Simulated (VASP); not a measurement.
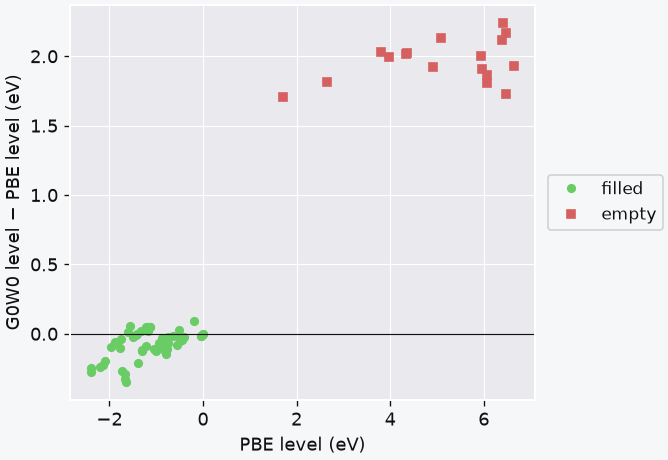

Change of each level from PBE to G0W0 against its PBE energy, both sets counted from their own valence top.

System: MgZnO2, space group P3m1, 4 atoms in the cell; a = 3.306 Å, c = 5.209 Å (hexagonal axes). Starting point: PBE, VASP PAW PBE potentials, release 64 (Zn_GW, Mg_GW, O_GW), no spin polarisation, no spin-orbit coupling, 4×4×4 k mesh, 450 eV cutoff, Gaussian smearing of 0.01 eV (VASP 6.6.1). Many-body step: G0W0 with GW iterations 1, cutoff of the response function 100 eV, frequency points 50 and empty bands 111.

By how much does the gap open?

Answer. Over the k points that were corrected, the smallest gap goes from 1.71 eV in PBE (direct at Γ) to 3.42 eV in G0W0 (direct at Γ), a change of +1.71 eV (+100 %).

What are the quasiparticle weights at the band edges?

Answer. The quasiparticle weight (renormalisation factor) lies between 0.73 and 0.80 for the top filled and first empty levels.

Is the correction a rigid shift of the empty levels?

Answer. Counted from the valence top, the lowest empty level moves by +1.71 eV at Γ, +2.03 eV at A and +1.81 eV at L; over the 13 points that were corrected the shifts run from +1.71 to +2.24 eV: a spread of 0.53 eV on a mean of 2.00 eV, so one scissor shift doesn't describe this level. The top filled level also moves against the valence top, by −0.11 eV at L.

| k point | PBE direct gap (eV) | G0W0 direct gap (eV) |
| --- | --- | --- |
| Γ | 1.71 | 3.42 |
| A | 3.85 | 5.90 |
| L | 6.83 | 8.74 |

The k mesh is coarse (spacing up to 0.55 Å⁻¹), so the values aren't converged. Bands, screening cutoff and mesh are small and nothing is extrapolated, so the quasiparticle values aren't converged. The cell comes from a database of computed structures, and whether it is the stable form of this composition wasn't checked. The cell was derived from a database entry in an earlier step, so it needn't be the measured one.

The VASP run behind this (4 atoms in its input) needed 5.2 min (wall time) on one MPI rank of AMD EPYC 9R14 (Zen 4). Command: `mpirun -np 1 vasp_std > vasp.out`. The host was shared, so the time is rough.
